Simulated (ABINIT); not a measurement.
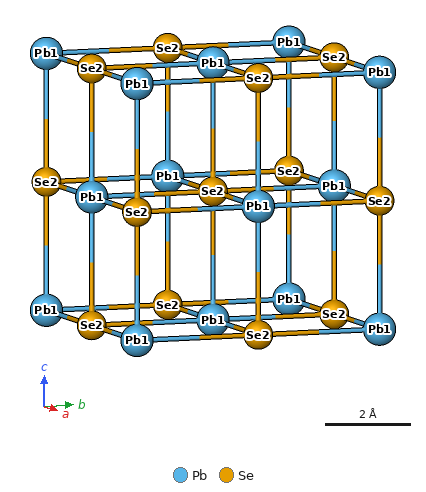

Figure 1. The structure (ball-and-stick view of the cell 4 times as large as that of the calculation, set on its symmetry axes, seen slightly off an axis; atoms are numbered from 1 in the order of the input). An atom can appear more than once, as a periodic image. Near neighbours in the periodic cell (some may lie outside the picture): Pb has 6 Se at 3.06 Å; Se has 6 Pb at 3.06 Å.

## Run report: PbSe, single-point calculation

PbSe (Fm-3m, 2 atoms in the cell), computed with Kohn-Sham DFT of a periodic cell, LDA, PseudoDojo NC SR LDA v0.4.1 standard, no spin polarisation (ABINIT 10.8.3).

The structure derives from an entry of the Crystallography Open Database.

Output:
```
.Version 10.8.3 of ABINIT
 Symmetries : space group Fm -3 m (#225); Bravais cF (face-center cubic)
================================================================================
 Values of the parameters that define the memory need of the present run
     intxc =       0    ionmov =       0      iscf =       7    lmnmax =       6
     lnmax =       6     mgfft =      48  mpssoang =       3    mqgrid =    3001
     natom =       2  nloc_mem =       1    nspden =       1   nspinor =       1
    nsppol =       1      nsym =      48    n1xccc =    2501    ntypat =       2
    occopt =       7   xclevel =       1
       mpw =        4128          nfft =      110592          nkpt =          29
================================================================================
================================================================================

--------------------------------------------------------------------------------
------------- Echo of variables that govern the present computation ------------
--------------------------------------------------------------------------------
 -outvars: echo values of preprocessed input variables --------
            acell      8.1795146379E+00  8.1795146379E+00  8.1795146379E+00 Bohr
              amu      2.07200000E+02  7.89600000E+01
             ecut      3.65000000E+01 Hartree
           enunit           1
              ixc           7
         kptrlatt        8    0    0      0    8    0      0    0    8
          kptrlen      6.54361171E+01
            natom           2
            nband          19
            ngfft          48      48      48
             nkpt          29
            nstep         100
             nsym          48
           ntypat           2
           occopt           7
           prtden           0
        prtebands           0
           prteig           0
            prtwf           0
            rprim      0.0000000000E+00  7.0710678120E-01  7.0710678120E-01
                       7.0710678120E-01  0.0000000000E+00  7.0710678120E-01
                       7.0710678120E-01  7.0710678120E-01  0.0000000000E+00
          spgroup         225
           tolvrs      1.00000000E-10
           tsmear      1.83746611E-03 Hartree
            typat      1  2
           xangst      0.0000000000E+00  0.0000000000E+00  0.0000000000E+00
                       3.0606500001E+00  3.0606500001E+00  3.0606500001E+00
            xcart      0.0000000000E+00  0.0000000000E+00  0.0000000000E+00
                       5.7837902674E+00  5.7837902674E+00  5.7837902674E+00
             xred      0.0000000000E+00  0.0000000000E+00  0.0000000000E+00
                       5.0000000000E-01  5.0000000000E-01  5.0000000000E-01
            znucl       82.00000   34.00000

================================================================================

 chkinp: Checking input parameters for consistency.

================================================================================
== DATASET  1 ==================================================================

--- !DatasetInfo
iteration_state: {dtset: 1, }
dimensions: {natom: 2, nkpt: 29, mband: 19, nsppol: 1, nspinor: 1, nspden: 1, mpw: 4128, }
cutoff_energies: {ecut:  36.5, pawecutdg:  -1.0, }
electrons: {nelect:   3.00000000E+01, charge:   0.00000000E+00, occopt:   7.00000000E+00, tsmear:   1.83746611E-03, }
meta: {optdriver: 0, ionmov: 0, optcell: 0, iscf: 7, paral_kgb: 0, }
...

 Exchange-correlation functional for the present dataset will be:
  LDA: Perdew-Wang 92 LSD fit to Ceperley-Alder data - ixc=7
  J.P.Perdew and Y.Wang, PRB 45, 13244 (1992)

 Real(R)+Recip(G) space primitive vectors, cartesian coordinates (Bohr,Bohr^-1):
 R(1)=  0.0000000  5.7837903  5.7837903  G(1)= -0.0864485  0.0864485  0.0864485
 R(2)=  5.7837903  0.0000000  5.7837903  G(2)=  0.0864485 -0.0864485  0.0864485
 R(3)=  5.7837903  5.7837903  0.0000000  G(3)=  0.0864485  0.0864485 -0.0864485
 Unit cell volume ucvol=  3.8696136E+02 bohr^3
 Angles (23,13,12)=  6.00000000E+01  6.00000000E+01  6.00000000E+01 degrees

 getcut: wavevector=  0.0000  0.0000  0.0000  ngfft=  48  48  48
         ecut(hartree)=     36.500   => boxcut(ratio)=   2.15776

--- Pseudopotential description ------------------------------------------------
- pspini: atom type   1  psp file is ./Pb.upf
12 -1012 2 -1 1638                            pspcod,pspxc,lmax,lloc,mmax
     nproj     2     2     2

- pspini: atom type   2  psp file is ./Se.upf
12 -1012 2 -1 1198                            pspcod,pspxc,lmax,lloc,mmax
     nproj     2     2     2

   2.17555319E+03                                ecore*ucvol(ha*bohr**3)
--------------------------------------------------------------------------------

================================================================================

--- !BeginCycle
iteration_state: {dtset: 1, }
solver: {iscf: 7, nstep: 100, nline: 4, wfoptalg: 0, }
tolerances: {tolvrs: 1.00E-10, }
...

     iter   Etot(hartree)      deltaE(h)  residm     vres2
 ETOT  1  -190.71863684651    -1.907E+02 1.405E+00 1.450E+02
 ETOT  2  -191.47837366044    -7.597E-01 7.508E-02 1.160E+01
 ETOT  3  -191.47963252093    -1.259E-03 5.507E-03 1.481E-01
 ETOT  4  -191.47964670274    -1.418E-05 7.291E-04 1.708E-02
 ETOT  5  -191.47964861533    -1.913E-06 7.343E-04 8.431E-04
 ETOT  6  -191.47964873071    -1.154E-07 1.401E-04 7.665E-06
 ETOT  7  -191.47964873106    -3.538E-10 5.685E-05 1.295E-06
 ETOT  8  -191.47964873123    -1.638E-10 7.868E-05 9.206E-09
 ETOT  9  -191.47964873124    -1.052E-11 2.981E-05 1.895E-10
 ETOT 10  -191.47964873124    -3.013E-12 4.145E-05 1.003E-12

 At SCF step   10       vres2   =  1.00E-12 < tolvrs=  1.00E-10 =>converged.

 Cartesian components of stress tensor (hartree/bohr^3)
  sigma(1 1)=  1.22003245E-04  sigma(3 2)=  0.00000000E+00
  sigma(2 2)=  1.22003245E-04  sigma(3 1)=  0.00000000E+00
  sigma(3 3)=  1.22003245E-04  sigma(2 1)=  0.00000000E+00

--- !ResultsGS
iteration_state: {dtset: 1, }
comment   : Summary of ground state results
lattice_vectors:
- [  0.0000000,   5.7837903,   5.7837903, ]
- [  5.7837903,   0.0000000,   5.7837903, ]
- [  5.7837903,   5.7837903,   0.0000000, ]
lattice_lengths: [   8.17951,    8.17951,    8.17951, ]
lattice_angles: [ 60.000,  60.000,  60.000, ] # degrees, (23, 13, 12)
lattice_volume:   3.8696136E+02
convergence: {deltae: -3.013E-12, res2:  1.003E-12, residm:  4.145E-05, diffor: null, }
etotal    :  -1.91479649E+02
entropy   :   0.00000000E+00
fermie    :   1.51409393E-01
cartesian_stress_tensor: # hartree/bohr^3
- [  1.22003245E-04,   0.00000000E+00,   0.00000000E+00, ]
- [  0.00000000E+00,   1.22003245E-04,   0.00000000E+00, ]
- [  0.00000000E+00,   0.00000000E+00,   1.22003245E-04, ]
pressure_GPa:  -3.5895E+00
xred      :
- [  0.0000E+00,   0.0000E+00,   0.0000E+00, Pb]
- [  5.0000E-01,   5.0000E-01,   5.0000E-01, Se]
cartesian_forces: # hartree/bohr
- [ -0.00000000E+00,  -0.00000000E+00,  -0.00000000E+00, ]
- [ -0.00000000E+00,  -0.00000000E+00,  -0.00000000E+00, ]
force_length_stats: {min:   0.00000000E+00, max:   0.00000000E+00, mean:   0.00000000E+00, }
...

 Integrated electronic density in atomic spheres:
 ------------------------------------------------
 Atom  Sphere_radius  Integrated_density
    1        2.00000         10.05856041
    2        2.00000         13.22644458
================================================================================

 ----iterations are completed or convergence reached----

 Mean square residual over all n,k,spin=   15.278E-08; max=  41.449E-06
 reduced coordinates (array xred) for    2 atoms
       0.000000000000      0.000000000000      0.000000000000
       0.500000000000      0.500000000000      0.500000000000
 rms dE/dt=  0.0000E+00; max dE/dt=  0.0000E+00; dE/dt below (all hartree)
    1       0.000000000000      0.000000000000      0.000000000000
    2       0.000000000000      0.000000000000      0.000000000000

 cartesian coordinates (angstrom) at end:
    1      0.00000000000000     0.00000000000000     0.00000000000000
    2      3.06065000007434     3.06065000007434     3.06065000007434

 cartesian forces (hartree/bohr) at end:
    1     -0.00000000000000    -0.00000000000000    -0.00000000000000
    2     -0.00000000000000    -0.00000000000000    -0.00000000000000
 frms,max,avg= 0.0000000E+00 0.0000000E+00   0.000E+00  0.000E+00  0.000E+00 h/b

 cartesian forces (eV/Angstrom) at end:
    1     -0.00000000000000    -0.00000000000000    -0.00000000000000
    2     -0.00000000000000    -0.00000000000000    -0.00000000000000
 frms,max,avg= 0.0000000E+00 0.0000000E+00   0.000E+00  0.000E+00  0.000E+00 e/A
 length scales=  8.179514637923  8.179514637923  8.179514637923 bohr
              =  4.328412739700  4.328412739700  4.328412739700 angstroms
 Fermi (or HOMO) energy (eV) =   4.12006   Average Vxc (eV)= -10.38981
 Eigenvalues (   eV  ) for nkpt=  29  k points:
 kpt#   1, nband= 19, wtk=  0.00195, kpt=  0.0000  0.0000  0.0000 (reduced coord)
 -43.36629  -43.36629  -43.36320  -43.36320  -43.36320  -12.66810  -12.66810  -12.66699
 -12.66699  -12.66699   -9.58693   -2.40509    2.20115    2.20115    2.20115    8.64773
   8.64773    8.64773   10.56728
 prteigrs : prtvol=0 or 1, do not print more k-points.

--- !EnergyTerms
iteration_state     : {dtset: 1, }
comment             : Components of total free energy in Hartree
kinetic             :  1.12744876183182E+02
hartree             :  4.99672965378010E+01
xc                  : -4.35920399169418E+01
Ewald energy        : -1.10678200260107E+02
psp_core            :  5.62214576573366E+00
local_psp           : -1.40387158253061E+02
non_local_psp       : -6.51565683730369E+01
internal            : -1.91479648316430E+02
'-kT*entropy'       : -4.14810690634607E-07
total_energy        : -1.91479648731241E+02
total_energy_eV     : -5.21042667987055E+03
band_energy         : -2.11479801407389E+01
...

 Cartesian components of stress tensor (hartree/bohr^3)
  sigma(1 1)=  1.22003245E-04  sigma(3 2)=  0.00000000E+00
  sigma(2 2)=  1.22003245E-04  sigma(3 1)=  0.00000000E+00
  sigma(3 3)=  1.22003245E-04  sigma(2 1)=  0.00000000E+00

-Cartesian components of stress tensor (GPa)         [Pressure= -3.5895E+00 GPa]
- sigma(1 1)=  3.58945940E+00  sigma(3 2)=  0.00000000E+00
- sigma(2 2)=  3.58945940E+00  sigma(3 1)=  0.00000000E+00
- sigma(3 3)=  3.58945940E+00  sigma(2 1)=  0.00000000E+00

== END DATASET(S) ==============================================================
================================================================================

 -outvars: echo values of variables after computation  --------
            acell      8.1795146379E+00  8.1795146379E+00  8.1795146379E+00 Bohr
           etotal     -1.9147964873E+02
            fcart     -0.0000000000E+00 -0.0000000000E+00 -0.0000000000E+00
                      -0.0000000000E+00 -0.0000000000E+00 -0.0000000000E+00
            rprim      0.0000000000E+00  7.0710678120E-01  7.0710678120E-01
                       7.0710678120E-01  0.0000000000E+00  7.0710678120E-01
                       7.0710678120E-01  7.0710678120E-01  0.0000000000E+00
           strten      1.2200324525E-04  1.2200324525E-04  1.2200324525E-04
                       0.0000000000E+00  0.0000000000E+00  0.0000000000E+00
           xangst      0.0000000000E+00  0.0000000000E+00  0.0000000000E+00
                       3.0606500001E+00  3.0606500001E+00  3.0606500001E+00
             xred      0.0000000000E+00  0.0000000000E+00  0.0000000000E+00
                       5.0000000000E-01  5.0000000000E-01  5.0000000000E-01
 Calculation completed.
```

This output came from the following input.

Input file:
```
# Pseudopotentials
pp_dirpath "./"
pseudos "Pb.upf, Se.upf"

# Structure
acell 4.3284127397 4.3284127397 4.3284127397 Angstrom
rprim
     0.0000000000     0.7071067812     0.7071067812
     0.7071067812     0.0000000000     0.7071067812
     0.7071067812     0.7071067812     0.0000000000
ntypat 2
znucl 82 34
natom 2
typat 1 2
xred
     0.0000000000     0.0000000000     0.0000000000
     0.5000000000     0.5000000000     0.5000000000

# Plane-wave basis
ecut 36.5

# k points
kptopt 1
ngkpt 8 8 8
nshiftk 1
shiftk 0.0 0.0 0.0

# Exchange and correlation
ixc 7

# Bands and occupations
nband 19
occopt 7
tsmear 0.05 eV

# SCF cycle
nstep 100
tolvrs 1.0e-10

# Output
iomode 3
prtwf 0
prtden 0
prteig 0
prtebands 0
enunit 1
```

Run as:
```bash
abinit run.abi > log 2>&1
```

Results in brief:

| quantity | value |
| --- | --- |
| outcome | converged |
| space group (tolerance 0.01 Å) | Fm-3m (225) |
| electrons treated | 30 |
| free energy | −5210.4267 eV |
| Fermi energy | 4.120 eV |
| gap on the k-point mesh | 0.19 eV |
| pressure | −3.59 GPa |
| largest force (length of the vector) | under 0.001 eV/Å |
| hardware | 1 thread of Arm Neoverse V1, 24 GiB of memory available, shared host |
| wall time | 82 s |
| peak memory | 0.11 GiB |

Points of doubt noted for this run: cutoff too low for stress. Spin–orbit coupling is left out, which matters for Pb.
